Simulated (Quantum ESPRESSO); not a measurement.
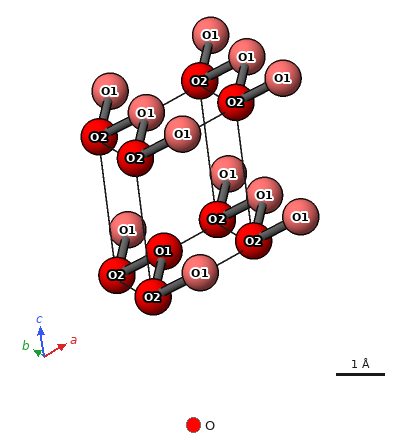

Fig. 1: The structure (ball-and-stick view of the reduced cell, seen slightly off an axis; neighbours outside the cell are drawn fainter; atoms are numbered from 1 in the order of the input). An atom can appear more than once, as a periodic image.

## Run report: O, relaxation of cell and atoms (part 1 of 2)

O (2 atoms in the cell), computed with Kohn-Sham DFT of a periodic cell, revPBE, PseudoDojo 0.4.1 SR PBE standard, no spin polarisation (Quantum ESPRESSO 7.5).

The structure derives from a Materials Project entry.

## The input
```
&CONTROL
  calculation = 'vc-relax'
  prefix = 'pwscf'
  outdir = './tmp'
  pseudo_dir = './pseudo'
  tprnfor = .true.
  tstress = .true.
  disk_io = 'low'
  nstep = 40
  forc_conv_thr = 0.0004
  etot_conv_thr = 1d-05
/
&SYSTEM
  ibrav = 0
  A = 3.02343246
  nat = 2
  ntyp = 1
  ecutwfc = 84
  nbnd = 12
  input_dft = 'revpbe'
  occupations = 'smearing'
  smearing = 'mv'
  degauss = 0.00999582
/
&ELECTRONS
  conv_thr = 4d-10
  electron_maxstep = 120
  mixing_beta = 0.5
/
&IONS
  ion_dynamics = 'bfgs'
/
&CELL
  cell_dynamics = 'bfgs'
  press = 0
  press_conv_thr = 0.3
/
ATOMIC_SPECIES
O     15.9990 O.upf
CELL_PARAMETERS alat
   0.0118193776    0.7127328024    0.7013360504
   0.7387262754   -0.0060016853    0.7191571132
   0.7385840264    0.7304116196   -0.0058594363
ATOMIC_POSITIONS alat
O      0.3529294344    0.3844660293    0.3592102994
O      0.0311723631    0.6875524572    0.6957841827
K_POINTS automatic
6 6 6 0 0 0
```

Hardware: 1 thread of AMD EPYC (Zen 3), 16 GiB of memory available, shared host.

Run as:
```bash
OMP_NUM_THREADS=1 pw.x -in pw.in > pw.out
```

## What the program printed
```
This program is part of the open-source Quantum ESPRESSO suite
     for quantum simulation of materials; please cite
         "P. Giannozzi et al., J. Phys.:Condens. Matter 21 395502 (2009);
         "P. Giannozzi et al., J. Phys.:Condens. Matter 29 465901 (2017);
         "P. Giannozzi et al., J. Chem. Phys. 152 154105 (2020);
          URL
     in publications or presentations arising from this work. More details at

     IMPORTANT: XC functional enforced from input :
     Exchange-correlation= REVPBE
                           (   1   4   4   4   0   0   0)
     Any further DFT definition will be discarded
     Please, verify this is what you really want

     Message from routine setup:
     using ibrav=0 with symmetry is DISCOURAGED, use correct ibrav instead

     G-vector sticks info
     --------------------
     sticks:   dense  smooth     PW     G-vecs:    dense   smooth      PW
     Sum         781     781    247                14647    14647    2603

     Using Slab Decomposition

     bravais-lattice index     =            0
     lattice parameter (alat)  =       5.7135  a.u.
     unit-cell volume          =     141.1833 (a.u.)^3
     number of atoms/cell      =            2
     number of atomic types    =            1
     number of electrons       =        12.00
     number of Kohn-Sham states=           12
     kinetic-energy cutoff     =      84.0000  Ry
     charge density cutoff     =     336.0000  Ry
     scf convergence threshold =      4.0E-10
     mixing beta               =       0.5000
     number of iterations used =            8  plain     mixing
     energy convergence thresh.=      1.0E-05
     force convergence thresh. =      4.0E-04
     press convergence thresh. =      3.0E-01
     Exchange-correlation= REVPBE
                           (   1   4   4   4   0   0   0)
     nstep                     =           40

     celldm(1)=   5.713459  celldm(2)=   0.000000  celldm(3)=   0.000000
     celldm(4)=   0.000000  celldm(5)=   0.000000  celldm(6)=   0.000000

     crystal axes: (cart. coord. in units of alat)
               a(1) = (   0.011819   0.712733   0.701336 )
               a(2) = (   0.738726  -0.006002   0.719157 )
               a(3) = (   0.738584   0.730412  -0.005859 )

     reciprocal axes: (cart. coord. in units 2 pi/alat)
               b(1) = ( -0.693868  0.707396  0.718652 )
               b(2) = (  0.682235 -0.684382  0.684005 )
               b(3) = (  0.682679  0.673193 -0.695638 )

     PseudoPot. # 1 for O  read from file:
     O.upf
     Pseudo is Norm-conserving + core correction, Zval =  6.0
     Generated using ONCVPSP code by D. R. Hamann
     Using radial grid of  936 points,  5 beta functions with:
                l(1) =   0
                l(2) =   0
                l(3) =   1
                l(4) =   1
                l(5) =   2

     atomic species   valence    mass     pseudopotential
     O                 6.00    15.99900     O ( 1.00)

      2 Sym. Ops., with inversion, found ( 1 have fractional translation)

   Cartesian axes

     site n.     atom                  positions (alat units)
         1        O      tau(   1) = (   0.3529294   0.3844660   0.3592103  )
         2        O      tau(   2) = (   0.0311724   0.6875525   0.6957842  )

     number of k points=   112  Marzari-Vanderbilt smearing, width (Ry)=  0.0100

     Number of k-points >= 100: set verbosity='high' to print them.

     Dense  grid:    14647 G-vectors     FFT dimensions: (  36,  36,  36)

     Initial potential from superposition of free atoms

     starting charge      12.0000, renormalised to      12.0000
     Starting wfcs are    8 randomized atomic wfcs +    4 random wfcs

     Self-consistent Calculation

     iteration #  1     ecut=    84.00 Ry     beta= 0.50
     Davidson diagonalization with overlap
     ethr =  1.00E-02,  avg # of iterations =  5.7

     Threshold (ethr) on eigenvalues was too large:
     Diagonalizing with lowered threshold

     Davidson diagonalization with overlap
     ethr =  2.11E-04,  avg # of iterations =  1.4

     total energy              =     -65.63700102 Ry
     estimated scf accuracy    <       0.02485696 Ry

     iteration #  2     ecut=    84.00 Ry     beta= 0.50
     Davidson diagonalization with overlap
     ethr =  2.07E-04,  avg # of iterations =  1.0

     total energy              =     -65.63793166 Ry
     estimated scf accuracy    <       0.00300192 Ry

     iteration #  3     ecut=    84.00 Ry     beta= 0.50
     Davidson diagonalization with overlap
     ethr =  2.50E-05,  avg # of iterations =  1.2

     total energy              =     -65.63803898 Ry
     estimated scf accuracy    <       0.00016539 Ry

     iteration #  4     ecut=    84.00 Ry     beta= 0.50
     Davidson diagonalization with overlap
     ethr =  1.38E-06,  avg # of iterations =  1.9

     total energy              =     -65.63804625 Ry
     estimated scf accuracy    <       0.00000254 Ry

     iteration #  5     ecut=    84.00 Ry     beta= 0.50
     Davidson diagonalization with overlap
     ethr =  2.12E-08,  avg # of iterations =  1.3

     total energy              =     -65.63804654 Ry
     estimated scf accuracy    <       0.00000017 Ry

     iteration #  6     ecut=    84.00 Ry     beta= 0.50
     Davidson diagonalization with overlap
     ethr =  1.39E-09,  avg # of iterations =  1.9

     total energy              =     -65.63804657 Ry
     estimated scf accuracy    <          6.6E-09 Ry

     iteration #  7     ecut=    84.00 Ry     beta= 0.50
     Davidson diagonalization with overlap
     ethr =  5.52E-11,  avg # of iterations =  2.0

     End of self-consistent calculation

     Number of k-points >= 100: set verbosity='high' to print the bands.

     the Fermi energy is     2.8030 ev

!    total energy              =     -65.63804657 Ry
     estimated scf accuracy    <          2.2E-10 Ry
     smearing contrib. (-TS)   =      -0.00005793 Ry
     internal energy E=F+TS    =     -65.63798864 Ry

     The total energy is F=E-TS. E is the sum of the following terms:
     one-electron contribution =     -18.81668436 Ry
     hartree contribution      =      15.78060000 Ry
     xc contribution           =     -16.00798848 Ry
     ewald contribution        =     -46.59391581 Ry

     convergence has been achieved in   7 iterations

     Forces acting on atoms (cartesian axes, Ry/au):

     atom    1 type  1   force =    -0.10912227    0.10932159    0.10291242
     atom    2 type  1   force =     0.10912227   -0.10932159   -0.10291242

     Total force =     0.262488     Total SCF correction =     0.000022

     Computing stress (Cartesian axis) and pressure

          total   stress  (Ry/bohr**3)                   (kbar)     P=        3.29
   0.00002074   0.00096402   0.00148182            3.05      141.81      217.98
   0.00096402   0.00021167  -0.00127576          141.81       31.14     -187.67
   0.00148182  -0.00127576  -0.00016541          217.98     -187.67      -24.33

     BFGS Geometry Optimization
     Energy error            =      1.0E-01 Ry
     Gradient error          =      1.1E-01 Ry/Bohr
     Cell gradient error     =      2.2E+02 kbar

     number of scf cycles    =   1
     number of bfgs steps    =   0

     enthalpy           new  =     -65.6380465727 Ry

     new trust radius        =       0.1856066989 bohr
     new conv_thr            =       0.0000000004 Ry

     new unit-cell volume =    140.98859 a.u.^3 (    20.89235 Ang^3 )
     density =      2.54322 g/cm^3

CELL_PARAMETERS (alat=  5.71345931)
   0.054984034   0.694420754   0.676141806
   0.765606233  -0.011166645   0.743741163
   0.756353270   0.752263877  -0.001769850

ATOMIC_POSITIONS (alat)
O                0.3577047418        0.4017501137        0.3751571399
O                0.0915151762        0.6515501364        0.6555129454

     NEW-OLD atomic charge density approx. for the potential
     New effective cutoffs (rho, wfc):  378.95   95.38

     Self-consistent Calculation

     iteration #  1     ecut=    84.00 Ry     beta= 0.50
     Davidson diagonalization with overlap
     ethr =  1.00E-06,  avg # of iterations =  7.9

     total energy              =     -65.76584472 Ry
     estimated scf accuracy    <       0.01366980 Ry

     iteration #  2     ecut=    84.00 Ry     beta= 0.50
     Davidson diagonalization with overlap
     ethr =  1.14E-04,  avg # of iterations =  1.0

     total energy              =     -65.76719370 Ry
     estimated scf accuracy    <       0.00086870 Ry

     iteration #  3     ecut=    84.00 Ry     beta= 0.50
     Davidson diagonalization with overlap
     ethr =  7.24E-06,  avg # of iterations =  2.0

     total energy              =     -65.76735204 Ry
     estimated scf accuracy    <       0.00006524 Ry

[... 142 further cycles ...]
     iteration # 10     ecut=    84.00 Ry     beta= 0.50
     Davidson diagonalization with overlap
     ethr =  1.00E-13,  avg # of iterations =  2.0

     End of self-consistent calculation

     Number of k-points >= 100: set verbosity='high' to print the bands.

     the Fermi energy is     1.6321 ev

     WARNING: integrated charge=    12.00451795, expected=    12.00000000

!    total energy              =     -65.84677600 Ry
     estimated scf accuracy    <          8.6E-13 Ry
     smearing contrib. (-TS)   =       0.00003647 Ry
     internal energy E=F+TS    =     -65.84681247 Ry

     The total energy is F=E-TS. E is the sum of the following terms:
     one-electron contribution =     -35.15916180 Ry
     hartree contribution      =      22.70205136 Ry
     xc contribution           =     -16.32388417 Ry
     ewald contribution        =     -37.06581786 Ry

     convergence has been achieved in  10 iterations

     Forces acting on atoms (cartesian axes, Ry/au):

     atom    1 type  1   force =    -0.00002951    0.00004366    0.00000989
     atom    2 type  1   force =     0.00002951   -0.00004366   -0.00000989

     Total force =     0.000076     Total SCF correction =     0.000002

     Computing stress (Cartesian axis) and pressure

          total   stress  (Ry/bohr**3)                   (kbar)     P=        0.05
   0.00000098   0.00000063  -0.00000145            0.14        0.09       -0.21
   0.00000063   0.00000137   0.00000088            0.09        0.20        0.13
  -0.00000145   0.00000088  -0.00000130           -0.21        0.13       -0.19

     Energy error            =      3.0E-06 Ry
     Gradient error          =      4.4E-05 Ry/Bohr
     Cell gradient error     =      2.1E-01 kbar

     bfgs converged in  19 scf cycles and  15 bfgs steps
     (criteria: energy <  1.0E-05 Ry, force <  4.0E-04 Ry/Bohr, cell <  3.0E-01 kbar)

     End of BFGS Geometry Optimization

     Final enthalpy           =     -65.8467760036 Ry

     File ./tmp/pwscf.bfgs deleted, as requested
Begin final coordinates
     new unit-cell volume =    181.27685 a.u.^3 (    26.86246 Ang^3 )
     density =      1.97800 g/cm^3

CELL_PARAMETERS (alat=  5.71345931)
   0.102055494   0.737739059   0.729327955
   0.844832846  -0.000674595   0.836266964
   0.846438327   0.843855335  -0.002242210

ATOMIC_POSITIONS (alat)
O                0.3923532794        0.4504784907        0.4449097000
O                0.1580338817        0.6824905184        0.6752564322
End final coordinates

     Final scf calculation at the relaxed structure.
     The G-vectors are recalculated for the final unit cell
     Results may differ from those at the preceding step.

     G-vector sticks info
     --------------------
     sticks:   dense  smooth     PW     G-vecs:    dense   smooth      PW
     Sum         899     899    279                18869    18869    3287

     Using Slab Decomposition
```

Cost: the revPBE cell relaxation behind this (2 atoms in its input) took 7.6 min of wall time on one thread of AMD EPYC 7R43 (Zen 3). The machine was shared, so the time is rough.
